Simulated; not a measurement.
**MgAl8As8 (charge +2): nudged elastic band (part 1 of 3)**

System: MgAl8As8 (defect cell, 17 atoms in the cell, total charge +2).
Method: DFT PBEsol, scalar-relativistic, plane waves, PAW, no spin polarisation.

The structure derives from a Materials Project entry. It belongs to a series of runs on one base structure; here: climbing-image band for the jump of Mg by 4.01 A.

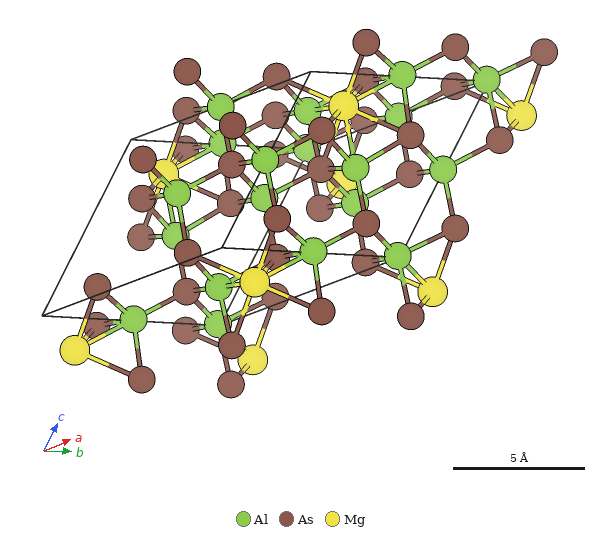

Figure 1. The input geometry (ball-and-stick view of the cell of the calculation, seen at an oblique angle; bonded neighbours outside the cell are drawn too). Near neighbours in the crystal (not all of them lie inside the picture): Al has 4 As at 2.41 to 2.48 Å; Al has 4 As at 2.33 to 2.50 Å and 1 Mg at 2.59 Å; As has 4 Al at 2.48 to 2.50 Å and 1 Mg at 2.82 to 2.83 Å; As has 4 Al at 2.33 to 2.41 Å; Mg has 4 Al at 2.59 Å and 6 As at 2.82 to 2.83 Å.

Input:
```yaml
crystal:
  lattice:
    - [0.0, 5.675801601, -5.675801601]
    - [5.675801601, 5.675801601, 0.0]
    - [5.675801601, 0.0, -5.675801601]
  atoms:
    - { symbol: Al, position: [0.5018726223, 0.0014712804, 0.5018228514] }
    - { symbol: Al, position: [0.5020489022, 0.4910066806, 0.5020110639] }
    - { symbol: Al, position: [-0.0082170791, 0.0015043802, 0.5018617515] }
    - { symbol: Al, position: [0.0059052379, 0.5055689013, 0.479720321] }
    - { symbol: Al, position: [0.5019265826, 0.0015189714, -0.0083078966] }
    - { symbol: Al, position: [0.4796300932, 0.5056101732, 0.0059157959] }
    - { symbol: Al, position: [0.0055934104, -0.0197318265, 0.00553656] }
    - { symbol: Al, position: [0.0060701538, 0.5056796158, 0.0060323792] }
    - { symbol: As, position: [0.1236165928, 0.1250218161, 0.1235516523] }
    - { symbol: As, position: [0.1241650084, 0.6248268685, 0.1242576373] }
    - { symbol: As, position: [0.6249060237, 0.1250099761, 0.1235217525] }
    - { symbol: As, position: [0.6251757741, 0.6231978597, 0.123693439] }
    - { symbol: As, position: [0.1235728305, 0.1249900239, 0.6248849132] }
    - { symbol: As, position: [0.1237334458, 0.6231854581, 0.625168939] }
    - { symbol: As, position: [0.624452095, 0.1236896915, 0.6243629411] }
    - { symbol: As, position: [0.6250939763, 0.6231635357, 0.6251150868] }
    - { symbol: Mg, position: [0.8741666612, 0.3749085317, 0.8742763175] }
total_charge: 2
basis:
  ecutwfc: 420
  xc_grid: 2
kpoints:
  mp_grid: { grid: [2, 2, 2], shift: [0.0, 0.0, 0.0] }
hamiltonian:
  xc: pbesol
scf:
  occupations: { method: gaussian, width: 0.02 }
output:
  forces: true
neb:
  images: 5
  f_tol: 0.05
  max_iterations: 70
  order_check: false
  final_atoms:
    - { symbol: Al, position: [0.5018617515, -0.0082170791, 0.5048509475] }
    - { symbol: Al, position: [0.5020110639, 0.5020489022, 0.5049333533] }
    - { symbol: Al, position: [0.0060323792, 0.0060701538, 0.4822178512] }
    - { symbol: Al, position: [-0.0083078966, 0.5019265826, 0.5048623426] }
    - { symbol: Al, position: [0.479720321, 0.0059052379, 0.0088055398] }
    - { symbol: Al, position: [0.5018228514, 0.5018726223, -0.0051667541] }
    - { symbol: Al, position: [0.00553656, 0.0055934104, 0.0086018561] }
    - { symbol: Al, position: [0.0059157959, 0.4796300932, 0.0088439377] }
    - { symbol: As, position: [0.1242576373, 0.1241650084, 0.1267504859] }
    - { symbol: As, position: [0.1235217525, 0.6249060237, 0.1265622477] }
    - { symbol: As, position: [0.6248849132, 0.1235728305, 0.1265522325] }
    - { symbol: As, position: [0.6251150868, 0.6250939763, 0.1266274012] }
    - { symbol: As, position: [0.1235516523, 0.1236165928, 0.6278099388] }
    - { symbol: As, position: [0.123693439, 0.6251757741, 0.6279329273] }
    - { symbol: As, position: [0.625168939, 0.1237334458, 0.6279121571] }
    - { symbol: As, position: [0.6243629411, 0.624452095, 0.6274952724] }
    - { symbol: Mg, position: [0.8742763175, -0.1258333388, 0.8766484895] }
```

Machine: 4 threads of Arm Neoverse V1, 24 GiB of memory available, shared host.

Command:
```bash
dft run input.yaml --threads 4 --pin off --max-ram 10240MiB --backend cpu --events-out ev --progress --plain --runs-dir out
```

The program's output:
```
Warning: neb: disabling space-group detection — the band's intermediate images generally break the endpoint symmetry, so no spatial operation reduces the k-mesh or symmetrises the density, except that a semilocal band can use its path's symmetry ahead of convergence; time reversal is kept, so that k and −k are solved as one point where they differ and the mesh holds both, and exact exchange and, on two spinor components, a DFT+U term hold to it where the run has them: on two components no moment then forms, and a state that bears one, which a typed moment (crystal.atoms[].spin; refused beside efield: under a hybrid functional) reaches, can lie lower, under hf by electronvolts; crystal.symmetry.detect: false (a key that needs symmetry detection or time reversal refuses this as the deck is read) with time_reversal: false beside it drops time reversal too
Engine: dft, aarch64-unknown-linux-gnu
Pseudopotentials: kind: paw
Pseudopotential: Al, paw, valence charge 3, recommended cutoff 420 eV (normal), Al.paw
Pseudopotential: As, paw, valence charge 15, recommended cutoff 420 eV (normal), As.paw
Pseudopotential: Mg, paw, valence charge 10, recommended cutoff 420 eV (normal), Mg.paw
Functional definition: PBEsol
  exchange = pbesol_x
  correlation = pbesol_c
parallel-image band execution: 4 concurrent image workers
NEB image 0
Crystal: 17 atoms, lattice volume = 365.689 Å³
Basis set: ecut = 420 eV, 7119 PW (Γ), exchange–correlation on 108×108×108 points (8 copies of the dense FFT grid, shifted against one another)
Bands: 93, of which v1, the nominal top of the filled ones, is band 76 counted from 1 (75 counted from 0)
Symmetry: 1 space group operations
k-points: 8
Non-local potential: Al, projectors of the file, l = 0: 2, l = 1: 2, l = 2: 1
Non-local potential: As, projectors of the file, l = 0: 2, l = 1: 2, l = 2: 3, l = 3: 1
Non-local potential: Mg, projectors of the file, l = 0: 3, l = 1: 2, l = 2: 1
PAW form: soft (Blöchl's): semilocal exchange-correlation on the pseudo side does not see the compensation charge
PAW frozen core: Al, regenerated for the run's functional, and the local potential with it (the file was generated under x = pbe(κ = 0.804, μ = 0.2195149727645171), c = pbe(β = 0.06672455060314922))
PAW frozen core: As, regenerated for the run's functional, and the local potential with it (the file was generated under x = pbe(κ = 0.804, μ = 0.2195149727645171), c = pbe(β = 0.06672455060314922))
PAW frozen core: Mg, regenerated for the run's functional, and the local potential with it (the file was generated under x = pbe(κ = 0.804, μ = 0.2195149727645171), c = pbe(β = 0.06672455060314922))
PAW one-centre angular grid: Al, 110 points (default); XC on 64 Gauss nodes
PAW one-centre angular grid: As, 590 points (default); XC on 64 Gauss nodes
PAW one-centre angular grid: Mg, 110 points (default); XC on 64 Gauss nodes
Initial density: superposition of atomic densities (neutral atoms scaled as one to the charged cell's electrons: chi_scale 0, normalization atom), corrected by the library's trained network
Initial wavefunctions: pseudopotential atomic-orbital guess
Functional: x = pbesol(κ = 0.804, μ = 0.12345679012345678), c = pbesol(β = 0.046)
SCF iter   1: F=—  HF=-44634.390801 eV  |F-HF|=—  |Δ(HF+E_count)|=         —  Δρ=2.86e-2  dr2=4.33e0  ethr=1.77e-3  ⟨swp⟩=7.0  Hψ=2938  notcnv=0  defer=5
preconditioner: auto → Resta (q_TF=auto, 2.357 Å⁻¹)  ε∞=4.3  [insulator: Δε(μ)=0.794 eV  Ē_g=8.557 eV  σ=0.020 eV  W_gap=1.00  n_scr=64 (ndim 8)  ℏωp=15.5 eV  f_vac=0.002  D(μ)=0.00/eV (n_scr^D=0)  ε∞_Penn≈4.3]
SCF iter   2: F=—  HF=-44632.852202 eV  |F-HF|=—  |Δ(HF+E_count)|=    1.54e0  Δρ=1.40e-2  dr2=8.35e-1  ethr=1.77e-3  ⟨swp⟩=4.0  Hψ=1537  notcnv=0  defer=76
SCF iter   3: F=—  HF=-44632.400118 eV  |F-HF|=—  |Δ(HF+E_count)|=   4.52e-1  Δρ=4.25e-3  dr2=5.90e-2  ethr=5.49e-4  ⟨swp⟩=4.0  Hψ=1363  notcnv=0  defer=76
SCF iter   4: F=—  HF=-44632.367572 eV  |F-HF|=—  |Δ(HF+E_count)|=   3.25e-2  Δρ=1.14e-3  dr2=4.19e-3  ethr=3.88e-5  ⟨swp⟩=2.5  Hψ=1325  notcnv=0  defer=76
SCF iter   5: F=—  HF=-44632.367467 eV  |F-HF|=—  |Δ(HF+E_count)|=   1.05e-4  Δρ=1.92e-4  dr2=2.21e-4  ethr=2.76e-6  ⟨swp⟩=2.0  Hψ=1262  notcnv=0  defer=76
SCF iter   6: F=—  HF=-44632.367583 eV  |F-HF|=—  |Δ(HF+E_count)|=   1.16e-4  Δρ=5.64e-5  dr2=1.85e-5  ethr=1.46e-7  ⟨swp⟩=2.0  Hψ=1276  notcnv=0  defer=76
SCF iter   7: F=—  HF=-44632.367531 eV  |F-HF|=—  |Δ(HF+E_count)|=   5.20e-5  Δρ=1.54e-5  dr2=1.29e-6  ethr=1.22e-8  ⟨swp⟩=2.0  Hψ=1352  notcnv=0  defer=76
SCF iter   8: F=—  HF=-44632.367530 eV  |F-HF|=—  |Δ(HF+E_count)|=   8.32e-7  Δρ=6.19e-6  dr2=1.81e-7  ethr=8.49e-10  ⟨swp⟩=2.0  Hψ=1276  notcnv=0  defer=76
SCF iter   9: F=-44632.367530 eV  HF=-44632.367530 eV  |F-HF|=1.44e-8  |Δ(HF+E_count)|=   1.19e-8  Δρ=2.05e-6  dr2=1.98e-8  ethr=6.58e-11  ⟨swp⟩=4.0  Hψ=2566  notcnv=0
SCF 1 converged in 9 iterations: F = -44632.367530 eV  dr2 = 1.98e-8
  greatest PAW one-centre occupation: 1.000 electrons in one spin orbital (limit 2), on the Mg atom at site 16 (counted from 0), in its partial waves of l = 0
NSCF: frozen V_eff on 8 k-points
NEB image 6
SCF iter   1: F=—  HF=-44634.390930 eV  |F-HF|=—  |Δ(HF+E_count)|=         —  Δρ=2.86e-2  dr2=4.33e0  ethr=1.77e-3  ⟨swp⟩=7.0  Hψ=2944  notcnv=0  defer=2
SCF iter   2: F=—  HF=-44632.852067 eV  |F-HF|=—  |Δ(HF+E_count)|=    1.54e0  Δρ=1.40e-2  dr2=8.34e-1  ethr=1.77e-3  ⟨swp⟩=4.0  Hψ=1537  notcnv=0  defer=76
SCF iter   3: F=—  HF=-44632.400467 eV  |F-HF|=—  |Δ(HF+E_count)|=   4.52e-1  Δρ=4.27e-3  dr2=5.95e-2  ethr=5.49e-4  ⟨swp⟩=4.0  Hψ=1359  notcnv=0  defer=76
SCF iter   4: F=—  HF=-44632.367585 eV  |F-HF|=—  |Δ(HF+E_count)|=   3.29e-2  Δρ=1.14e-3  dr2=4.22e-3  ethr=3.91e-5  ⟨swp⟩=2.5  Hψ=1326  notcnv=0  defer=76
SCF iter   5: F=—  HF=-44632.367467 eV  |F-HF|=—  |Δ(HF+E_count)|=   1.17e-4  Δρ=1.93e-4  dr2=2.21e-4  ethr=2.78e-6  ⟨swp⟩=2.0  Hψ=1262  notcnv=0  defer=76
SCF iter   6: F=—  HF=-44632.367581 eV  |F-HF|=—  |Δ(HF+E_count)|=   1.14e-4  Δρ=5.72e-5  dr2=1.90e-5  ethr=1.45e-7  ⟨swp⟩=2.0  Hψ=1276  notcnv=0  defer=76
SCF iter   7: F=—  HF=-44632.367531 eV  |F-HF|=—  |Δ(HF+E_count)|=   5.02e-5  Δρ=1.65e-5  dr2=1.54e-6  ethr=1.25e-8  ⟨swp⟩=2.0  Hψ=1352  notcnv=0  defer=76
SCF iter   8: F=—  HF=-44632.367530 eV  |F-HF|=—  |Δ(HF+E_count)|=   1.06e-6  Δρ=6.51e-6  dr2=1.93e-7  ethr=1.01e-9  ⟨swp⟩=2.0  Hψ=1268  notcnv=0  defer=76
SCF iter   9: F=-44632.367530 eV  HF=-44632.367530 eV  |F-HF|=1.46e-8  |Δ(HF+E_count)|=   5.34e-8  Δρ=2.08e-6  dr2=2.04e-8  ethr=6.58e-11  ⟨swp⟩=4.0  Hψ=2565  notcnv=0
SCF 2 converged in 9 iterations: F = -44632.367530 eV  dr2 = 2.04e-8
[... from here on the iterations of each SCF are left out, up to the last one ...]
NSCF: frozen V_eff on 8 k-points
NEB end point (image 0): max|allowed force component| = 4.262e-3 eV/Å (the criterion of neb.relax_end_points is 1.000e-2)
NEB end point (image 6): max|allowed force component| = 4.262e-3 eV/Å (the criterion of neb.relax_end_points is 1.000e-2)
NEB image 1
preconditioner: auto → Resta (q_TF=auto, 2.357 Å⁻¹)  ε∞=4.3  [insulator: Δε(μ)=0.727 eV  Ē_g=8.551 eV  σ=0.020 eV  W_gap=1.00  n_scr=64 (ndim 8)  ℏωp=15.5 eV  f_vac=0.002  D(μ)=0.00/eV (n_scr^D=0)  ε∞_Penn≈4.3]
SCF 3 converged in 9 iterations: F = -44630.525055 eV  dr2 = 1.92e-8
NEB image 2
preconditioner: auto → Resta (q_TF=auto, 2.357 Å⁻¹)  ε∞=4.3  [insulator: Δε(μ)=0.837 eV  Ē_g=8.543 eV  σ=0.020 eV  W_gap=1.00  n_scr=64 (ndim 8)  ℏωp=15.5 eV  f_vac=0.003  D(μ)=0.00/eV (n_scr^D=0)  ε∞_Penn≈4.3]
SCF 4 converged in 9 iterations: F = -44623.999334 eV  dr2 = 3.14e-8
NEB image 3
preconditioner: auto → Resta (q_TF=auto, 2.357 Å⁻¹)  ε∞=4.3  [insulator: Δε(μ)=0.792 eV  Ē_g=8.512 eV  σ=0.020 eV  W_gap=1.00  n_scr=64 (ndim 8)  ℏωp=15.5 eV  f_vac=0.003  D(μ)=0.00/eV (n_scr^D=0)  ε∞_Penn≈4.3]
SCF 5 converged in 9 iterations: F = -44618.868970 eV  dr2 = 3.40e-8
NEB image 4
SCF 6 converged in 9 iterations: F = -44623.993082 eV  dr2 = 3.15e-8
NEB image 5
preconditioner: auto → Resta (q_TF=auto, 2.357 Å⁻¹)  ε∞=4.3  [insulator: Δε(μ)=0.728 eV  Ē_g=8.551 eV  σ=0.020 eV  W_gap=1.00  n_scr=64 (ndim 8)  ℏωp=15.5 eV  f_vac=0.002  D(μ)=0.00/eV (n_scr^D=0)  ε∞_Penn≈4.3]
SCF 7 converged in 9 iterations: F = -44630.522903 eV  dr2 = 2.03e-8
NEB iter   1: max|band force component| = 2.636e1 eV/Å  barrier→ = 13.4986 eV  barrier← = 13.4986 eV  Δτ_max = 0.1946 Å  (63 SCF iters)
NEB image 1
Initial density: handed on by an earlier stage of this run
Initial wavefunctions: those handed on with the density
preconditioner: auto → Resta (q_TF=auto, 2.357 Å⁻¹)  ε∞=4.4  [insulator: Δε(μ)=0.545 eV  Ē_g=8.368 eV  σ=0.020 eV  W_gap=1.00  n_scr=64 (ndim 8)  ℏωp=15.5 eV  f_vac=0.011  D(μ)=0.00/eV (n_scr^D=0)  ε∞_Penn≈4.4]
SCF 8 converged in 8 iterations: F = -44631.770897 eV  dr2 = 4.58e-8
NEB image 2
preconditioner: auto → Resta (q_TF=auto, 2.357 Å⁻¹)  ε∞=4.5  [insulator: Δε(μ)=0.709 eV  Ē_g=8.348 eV  σ=0.020 eV  W_gap=1.00  n_scr=64 (ndim 8)  ℏωp=15.5 eV  f_vac=0.011  D(μ)=0.00/eV (n_scr^D=0)  ε∞_Penn≈4.5]
SCF 9 converged in 9 iterations: F = -44628.735103 eV  dr2 = 1.93e-8
NEB image 3
preconditioner: auto → Resta (q_TF=auto, 2.357 Å⁻¹)  ε∞=4.5  [insulator: Δε(μ)=0.743 eV  Ē_g=8.330 eV  σ=0.020 eV  W_gap=1.00  n_scr=64 (ndim 8)  ℏωp=15.5 eV  f_vac=0.011  D(μ)=0.00/eV (n_scr^D=0)  ε∞_Penn≈4.5]
SCF 10 converged in 9 iterations: F = -44625.550474 eV  dr2 = 1.95e-8
NEB image 4
preconditioner: auto → Resta (q_TF=auto, 2.357 Å⁻¹)  ε∞=4.5  [insulator: Δε(μ)=0.710 eV  Ē_g=8.348 eV  σ=0.020 eV  W_gap=1.00  n_scr=64 (ndim 8)  ℏωp=15.5 eV  f_vac=0.011  D(μ)=0.00/eV (n_scr^D=0)  ε∞_Penn≈4.5]
SCF 11 converged in 9 iterations: F = -44628.733124 eV  dr2 = 1.89e-8
NEB image 5
preconditioner: auto → Resta (q_TF=auto, 2.357 Å⁻¹)  ε∞=4.4  [insulator: Δε(μ)=0.546 eV  Ē_g=8.368 eV  σ=0.020 eV  W_gap=1.00  n_scr=64 (ndim 8)  ℏωp=15.5 eV  f_vac=0.011  D(μ)=0.00/eV (n_scr^D=0)  ε∞_Penn≈4.4]
SCF 12 converged in 9 iterations: F = -44631.768510 eV  dr2 = 6.49e-9
NEB iter   2: max|band force component| = 1.781e1 eV/Å  barrier→ = 6.8171 eV  barrier← = 6.8171 eV  Δτ_max = 0.1956 Å  (44 SCF iters)
[... from here on the SCF iterations and repeated set-up lines of each step are left out, up to the last step ...]
NEB image 1
SCF 13 converged in 7 iterations: F = -44632.047745 eV  dr2 = 7.68e-8
NEB image 2
SCF 14 converged in 8 iterations: F = -44631.053498 eV  dr2 = 4.91e-8
NEB image 3
SCF 15 converged in 8 iterations: F = -44629.995340 eV  dr2 = 9.60e-8
NEB image 4
SCF 16 converged in 8 iterations: F = -44631.052915 eV  dr2 = 5.09e-8
NEB image 5
SCF 17 converged in 7 iterations: F = -44632.045354 eV  dr2 = 7.81e-8
NEB iter   3: max|band force component| = 8.292e0 eV/Å  barrier→ = 2.3722 eV  barrier← = 2.3722 eV  Δτ_max = 0.1975 Å  (38 SCF iters)
```
